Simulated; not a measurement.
Run report: NbN, geometry relaxation (part 2 of 2)

NbN (slab, 6 atoms in the cell); DFT PBEsol, scalar-relativistic, plane waves, PAW, no spin polarisation; cutoff 420 eV, 9×9×1 k-mesh, Gaussian smearing of 0.1 eV. The structure derives from an entry of the Crystallography Open Database. The input holds or restrains some coordinates. It belongs to a series of runs on one base structure; here: clean slab, lower half held.

Geometry of the input (Å; fractional positions):
```
3.0975  0.0000  0.0000
-1.5487  2.6825  0.0000
0.0000  0.0000  23.3227
Nb 0.3333  0.6667  0.3645
N  0.6667  0.3333  0.4187
Nb 0.0000  0.0000  0.4729
N  0.3333  0.6667  0.5271
Nb 0.6667  0.3333  0.5813
N  0.0000  0.0000  0.6355
```

Log, continued
```
SCF iter   1: F=—  HF=-14625.833313 eV  |F-HF|=—  |Δ(HF+E_count)|=         —  Δρ=5.90e-4  dr2=2.76e-3  ethr=4.72e-5  p=-0.036 e·Å  D=-3.34e-2 V/Å  ΔV_dip=0.78 eV  dr2_dipole=8.42e-4  V_vac-E_F(+/−)=5.69/4.92 eV  ⟨swp⟩=2.0  Hψ=649  notcnv=0
efield: sawtooth ramp at fractional position 0.9800 (handed on by an earlier solve), width 0.0400; the density the first Hamiltonian is built on has a dipole p = -0.036 e·Å; the dipole correction subtracts the counter field D = -3.34e-2 V/Å, which shifts the + side's vacuum level by +0.78 eV against the − side's; the planar-averaged density in the ramp window peaks in size at 3.7e-7 e/Å³
preconditioner: auto → LDOS  [metal: Δε(μ)=0.058 eV  Ē_g=7.997 eV  σ=0.100 eV  W_gap=0.31  n_scr=16 (ndim 8)  ℏωp=14.6 eV  f_vac=0.589  D(μ)=7.84/eV (n_scr^D=86)  β→1.0]
SCF iter   2: F=—  HF=-14625.833176 eV  |F-HF|=—  |Δ(HF+E_count)|=   1.36e-4  Δρ=2.47e-4  dr2=3.27e-4  ethr=5.11e-6  p=-0.037 e·Å  D=-3.42e-2 V/Å  ΔV_dip=0.80 eV  dr2_dipole=7.67e-5  V_vac-E_F(+/−)=5.71/4.91 eV  ⟨swp⟩=2.0  Hψ=611  notcnv=0
SCF iter   3: F=—  HF=-14625.833165 eV  |F-HF|=—  |Δ(HF+E_count)|=   1.17e-5  Δρ=1.35e-4  dr2=1.67e-4  ethr=6.06e-7  p=-0.037 e·Å  D=-3.43e-2 V/Å  ΔV_dip=0.80 eV  dr2_dipole=4.73e-5  V_vac-E_F(+/−)=5.71/4.91 eV  ⟨swp⟩=2.6  Hψ=741  notcnv=0
SCF iter   4: F=—  HF=-14625.833160 eV  |F-HF|=—  |Δ(HF+E_count)|=   4.59e-6  Δρ=3.01e-5  dr2=1.10e-5  ethr=3.09e-7  p=-0.037 e·Å  D=-3.44e-2 V/Å  ΔV_dip=0.80 eV  dr2_dipole=2.98e-6  V_vac-E_F(+/−)=5.71/4.91 eV  ⟨swp⟩=1.7  Hψ=463  notcnv=0
SCF iter   5: F=—  HF=-14625.833236 eV  |F-HF|=—  |Δ(HF+E_count)|=   7.63e-5  Δρ=1.23e-5  dr2=7.62e-7  ethr=2.04e-8  p=-0.037 e·Å  D=-3.44e-2 V/Å  ΔV_dip=0.80 eV  dr2_dipole=1.08e-7  V_vac-E_F(+/−)=5.71/4.91 eV  ⟨swp⟩=2.1  Hψ=546  notcnv=0
SCF iter   6: F=—  HF=-14625.833236 eV  |F-HF|=—  |Δ(HF+E_count)|=   2.38e-7  Δρ=4.39e-6  dr2=1.58e-7  ethr=1.85e-10  p=-0.037 e·Å  D=-3.44e-2 V/Å  ΔV_dip=0.80 eV  dr2_dipole=2.29e-8  V_vac-E_F(+/−)=5.71/4.91 eV  ⟨swp⟩=9.9  Hψ=1986  notcnv=0
SCF iter   7: F=-14625.833237 eV  HF=-14625.833237 eV  |F-HF|=3.07e-8  |Δ(HF+E_count)|=   1.87e-7  Δρ=1.51e-6  dr2=1.21e-8  ethr=1.85e-10  p=-0.037 e·Å  D=-3.44e-2 V/Å  ΔV_dip=0.80 eV  dr2_dipole=1.39e-9  V_vac-E_F(+/−)=5.71/4.91 eV  ⟨swp⟩=5.0  Hψ=1337  notcnv=0
SCF 5 converged in 7 iterations: F = -14625.833237 eV  dr2 = 1.21e-8
relax step   5: F+E_penalty+E_count = -14625.83323665 eV  Δ(F+E_penalty+E_count) = -2.660e-4 eV  max|allowed force component| = 1.330e-2 eV/Å  Δτ_max = 0.0077 Å  (7 SCF iters, accepted)
```

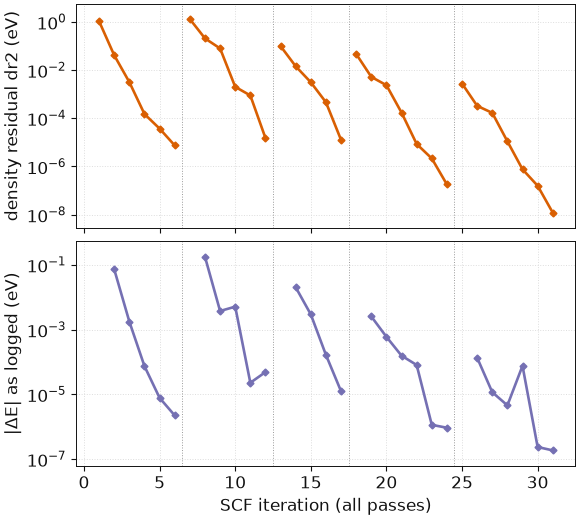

*Convergence of the self-consistent field: density residual dr2 and size of the energy change against the SCF iteration. The dotted lines part the SCF passes of the relaxation: geometry steps, rejected trials and re-solves on a re-selected basis.*

The 5 passes take 5 to 7 iterations each, 31 in all.

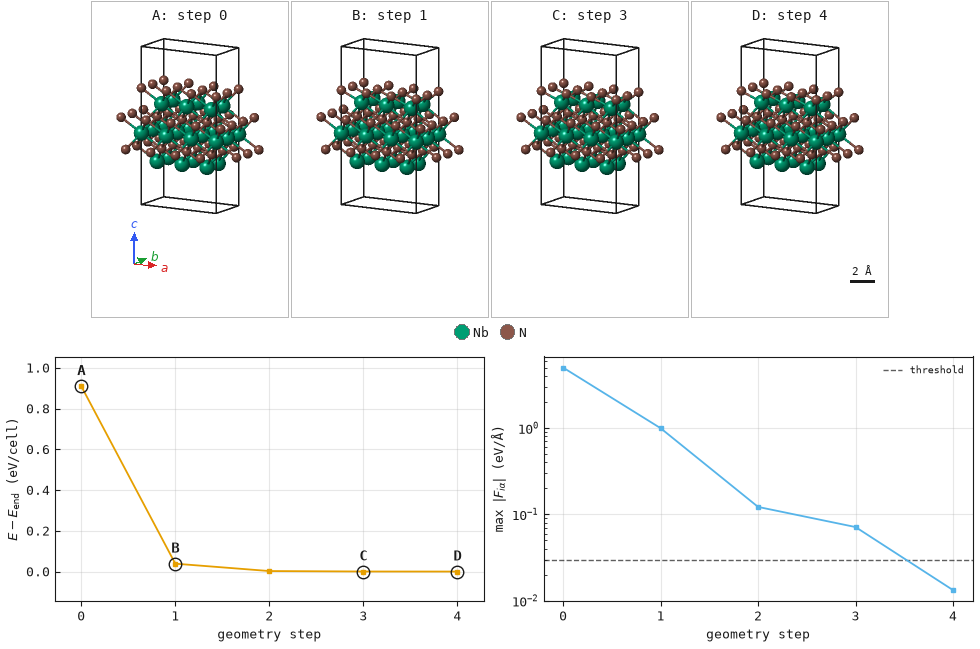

*Frames of the restrained relaxation (ball-and-stick view of the 3 × 2 repeat of the cell, with the vacuum cut short, with bonded neighbours outside it, seen slightly off an axis) above the curves, on which the letters mark them (the first geometry is step 0 here and step 1 in the log).*

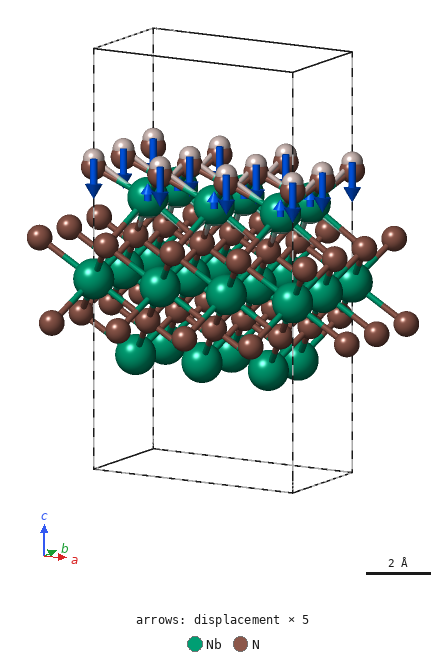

*Start (faint) and end (solid) with the displacements as blue arrows, magnified 5 times (ball-and-stick view of the 3 × 2 repeat of the cell, with the vacuum cut short, with bonded neighbours outside it, seen slightly off an axis).*

N6 moves most: 0.25 Å. By element the largest moves are N 0.25 Å, Nb 0.11 Å. The cell doesn't change. Among the contacts that change: Nb5–N6 2.190 → 2.001 Å, N4–Nb5 2.190 → 2.268 Å, Nb3–N4 2.190 → 2.180 Å. Among the angles that change: Nb5–N6–Nb5 90.0° → 101.4°, N6–Nb5–N6 90.0° → 101.4°, N4–Nb5–N6 180.0° → 168.7°. After 4 geometry steps the energy has fallen by 0.910 eV per cell of the calculation. The largest force component left free by the constraints goes from 5 to 0.013 eV/Å. (Atoms are counted from 1 in the order of the input.)

```
SCF converged after 7 iterations
Free energy (F): -14625.833237 eV
Harris-Foulkes:  -14625.833237 eV  (|F-HF|=3.07e-8)
Internal energy: -14625.793921 eV  (E = F + TS)
E sigma→0 (E₀):  -14625.813579 eV
Entropy (-TS):   -0.039316 eV (-6.553 meV/atom)
Fermi energy:    3.066683 eV
Dipole field:    D = -0.034439 V/Å  (p = -0.036883 e·Å, saw-weighted, corrected)
Work function:   Φ+ = 5.7103 eV   Φ− = 4.9071 eV
Levels:          The Fermi level and band energies are counted from a zero that moves with the ramp; work functions are not
--- Per-component energies (eV) ---
  E_band       = -944.661760
  E_kinetic    = 1575.185326
  E_local      = -58904.975134  (includes V_loc(G=0)·N_el)
  E_nonlocal   = 496.870892
  E_hartree    = 28567.491638
  E_xc         = -702.098935
  E_vxc        = -865.678977  (∫ρ·V_xc dr)
  E_paw        = -9418.284802  (= ΣΔE_a)
  E_vpaw       = -380.542446  (= ΣTr[D̂ρ^β])
  E_aug_tail   = 0.000281  (compensation charges beyond the density's cutoff)
  E_efield     = 0.000635  (sawtooth field / dipole correction)
  E_vefield    = -0.517596  (∫n·V_field dr)
  E_ewald      = 23759.365755
  E_core_change = 0.650423  (= ΣΔE_core)
  E_smearing   = -0.039316  (= −TS)
  E_closure    = -0.000000  (closes the sum)
  Σ components = -14625.833237   (vs F -14625.833237, Δ=0.00e0)
--- Forces (eV/Å), atoms counted from 1 ---
  atom   1  Nb     0.00000000    -0.00000000     1.26509419
  atom   2  N     -0.00000000     0.00000000    -1.32191595
  atom   3  Nb     0.00000000     0.00000000     0.06851298
  atom   4  N      0.00000000    -0.00000000    -0.01329667
  atom   5  Nb     0.00000000    -0.00000000    -0.00248279
  atom   6  N      0.00000000    -0.00000000     0.00409262
  max |Σ_I F_I| component: 4.38e-6 eV/Å
--- Band table (eV; the first three rows and the last of 12) ---
  k-point 0: bands = ["-53.1153", "-53.0426", "-52.3732", "-29.6177", "-29.1667", "-28.9263", "-28.9263", "-28.8529", "-28.8529", "-28.5734", "-28.0644", "-28.0644", "-13.9595", "-12.7493", "-11.1377", "-4.9499", "-3.4844", "-3.4844", "-2.8275", "-2.3460", "-2.3460", "-0.8613", "-0.3125", "-0.3125", "1.9179", "2.0382", "2.0382", "2.2907", "3.2770", "3.2770", "3.4820", "4.3378", "4.3378"]
  k-point 1: bands = ["-53.1031", "-53.0320", "-52.3634", "-29.5836", "-29.1786", "-29.0131", "-28.9581", "-28.9511", "-28.8726", "-28.5612", "-28.1490", "-28.0831", "-13.7659", "-12.7224", "-11.1814", "-4.8007", "-3.5642", "-3.3620", "-2.8785", "-2.3944", "-2.2722", "-1.2833", "-0.5320", "-0.2788", "1.4816", "1.9360", "2.2944", "2.6456", "3.1582", "3.5609", "3.7740", "4.2252", "4.2967"]
  k-point 2: bands = ["-53.0717", "-53.0049", "-52.3383", "-29.5001", "-29.3428", "-29.2301", "-29.0644", "-29.0127", "-28.9226", "-28.5411", "-28.3558", "-28.1301", "-13.3254", "-12.7353", "-11.1913", "-4.4530", "-3.8056", "-3.1599", "-3.0560", "-2.7187", "-2.1655", "-1.6747", "-0.7163", "-0.2965", "0.9533", "1.8308", "2.7932", "3.0187", "3.5691", "3.8440", "3.9006", "4.6597", "4.8814"]
  k-point 11: bands = ["-52.9951", "-52.9399", "-52.2775", "-29.5625", "-29.5590", "-29.5346", "-29.3693", "-29.1739", "-29.0627", "-28.5872", "-28.5015", "-28.4961", "-12.8053", "-12.6275", "-10.8550", "-4.2534", "-3.8674", "-3.7702", "-3.0396", "-2.9281", "-2.8960", "-1.9442", "0.1196", "0.1752", "1.9743", "2.2508", "3.0195", "3.6735", "3.8554", "4.3896", "4.4675", "5.2013", "5.4226"]
--- Relaxed structure (5 steps of the walk, 5 accepted, 0 SCFs on fresh bases) ---
  F+E_penalty+E_count = -14625.83323665 eV   max|allowed force component| = 1.330e-2 eV/Å
  atoms:
    - { symbol: Nb, position: [0.3333333333333333, 0.6666666666666666, 0.3644517671] }
    - { symbol: N, position: [0.6666666666666666, 0.3333333333333333, 0.41867106030000006] }
    - { symbol: Nb, position: [0.0, 0.0, 0.4728903534000001] }
    - { symbol: N, position: [0.3333333333333333, 0.6666666666666666, 0.5263761359831121] }
    - { symbol: Nb, position: [0.6666666666666666, 0.3333333333333333, 0.5861634310057926] }
    - { symbol: N, position: [-1.3566474379120659e-17, -2.1083196038022862e-30, 0.6246420336254597] }
```

Trajectory as extended XYZ (Å, eV, eV/Å), 5 frames, from step=1 to step=5
```
6
Lattice="3.0975 0.0000 0.0000 -1.5487 2.6825 0.0000 0.0000 0.0000 23.3227" Properties=species:S:1:pos:R:3:forces:R:3 step=1 energy=-14624.92327
Nb    0.0000    1.7883    8.5000    0.0000   0.0000   1.0822
N     1.5487    0.8942    9.7645    0.0000   0.0000  -1.3739
Nb    0.0000    0.0000   11.0291    0.0000   0.0000   0.2972
N     0.0000    1.7883   12.2936    0.0000   0.0000  -0.6097
Nb    1.5487    0.8942   13.5582    0.0000   0.0000   5.0214
N     0.0000    0.0000   14.8227    0.0000   0.0000  -4.4174
6
Lattice="3.0975 0.0000 0.0000 -1.5487 2.6825 0.0000 0.0000 0.0000 23.3227" Properties=species:S:1:pos:R:3:forces:R:3 step=2 energy=-14625.79456
Nb    0.0000    1.7883    8.5000    0.0000   0.0000   1.1893
N     1.5487    0.8942    9.7645    0.0000   0.0000  -1.2710
Nb    0.0000    0.0000   11.0291    0.0000   0.0000   0.4449
N     0.0000    1.7883   12.3164    0.0000   0.0000  -0.4473
Nb    1.5487    0.8942   13.6701    0.0000   0.0000   0.9977
N     0.0000    0.0000   14.6316    0.0000   0.0000  -0.9145
6
Lattice="3.0975 0.0000 0.0000 -1.5487 2.6825 0.0000 0.0000 0.0000 23.3227" Properties=species:S:1:pos:R:3:forces:R:3 step=3 energy=-14625.83074
Nb    0.0000    1.7883    8.5000    0.0000   0.0000   1.2290
N     1.5487    0.8942    9.7645    0.0000   0.0000  -1.3313
Nb    0.0000    0.0000   11.0291    0.0000   0.0000   0.0027
N     0.0000    1.7883   12.2748    0.0000   0.0000  -0.1223
Nb    1.5487    0.8942   13.6489    0.0000   0.0000   0.1160
N     0.0000    0.0000   14.5433    0.0000   0.0000   0.1064
6
Lattice="3.0975 0.0000 0.0000 -1.5487 2.6825 0.0000 0.0000 0.0000 23.3227" Properties=species:S:1:pos:R:3:forces:R:3 step=4 energy=-14625.83297
Nb    0.0000    1.7883    8.5000    0.0000   0.0000   1.2833
N     1.5487    0.8942    9.7645    0.0000   0.0000  -1.3145
Nb    0.0000    0.0000   11.0291    0.0000   0.0000   0.0969
N     0.0000    1.7883   12.2801    0.0000   0.0000  -0.0183
Nb    1.5487    0.8942   13.6786    0.0000   0.0000  -0.0715
N     0.0000    0.0000   14.5737    0.0000   0.0000   0.0243
6
Lattice="3.0975 0.0000 0.0000 -1.5487 2.6825 0.0000 0.0000 0.0000 23.3227" Properties=species:S:1:pos:R:3:forces:R:3 step=5 energy=-14625.83324
Nb    0.0000    1.7883    8.5000    0.0000   0.0000   1.2651
N     1.5487    0.8942    9.7645    0.0000   0.0000  -1.3219
Nb    0.0000    0.0000   11.0291    0.0000   0.0000   0.0685
N     0.0000    1.7883   12.2765    0.0000   0.0000  -0.0133
Nb    1.5487    0.8942   13.6709    0.0000   0.0000  -0.0025
N     0.0000    0.0000   14.5683    0.0000   0.0000   0.0041
```

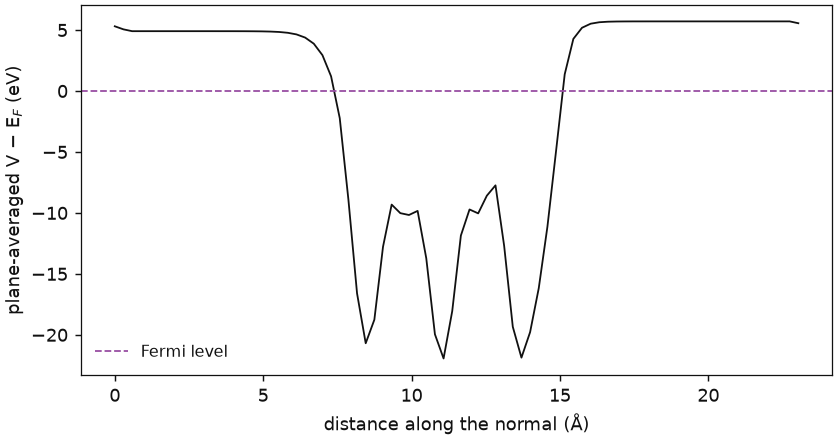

*Plane average of the electrostatic potential energy of an electron across the cell, from the Fermi level.*

The vacuum level lies 5.71 eV above the Fermi level on the upper side and 4.91 eV on the lower.

Run time: a run of the PBEsol relaxation behind this (6 atoms in its input) took 31 s on one thread of Arm Neoverse V2, with a peak memory of 0.4 GiB. The command was `dft run input.yaml --threads 1 --pin off --max-ram 2560MiB --backend cpu --events-out ev --progress --plain --runs-dir out`. The host was shared with other jobs. The program was a development build.
